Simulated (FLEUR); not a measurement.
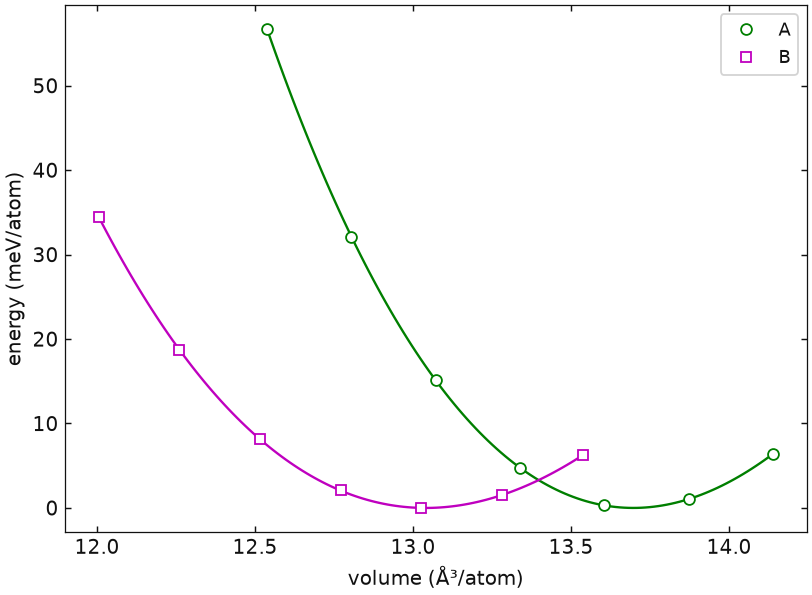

The figure compares two calculations of the energy against volume, each curve from its own zero. The first is for CuPd, space group Pm-3m (No. 221).

The cell holds 2 atoms.

Computed with FLEUR MaX-R8.1 (later development tree): all-electron LAPW DFT, no spin polarisation; energies at scaled volumes of the given cell, shape and fractions fixed, counted from the fit's minimum, third-order Birch-Murnaghan fit. Level: PBE.

k mesh 9×9×9; occupations Fermi–Dirac; smearing width 0.05 eV; potentials all electron; program settings basis FLAPW, kmax 4.85 1/bohr.

In the second, Pd is replaced by Zn on all its sites, which gives ZnCu in the same structure.

Which of A and B is the second calculation, and what did the change do?

Answer. B. The equilibrium volume falls from 13.70 to 13.04 Å³/atom (−4.8 %) and the bulk modulus falls from 154 to 114 GPa (−26 %).

V0 and the bulk modulus come from third-order Birch–Murnaghan fits.
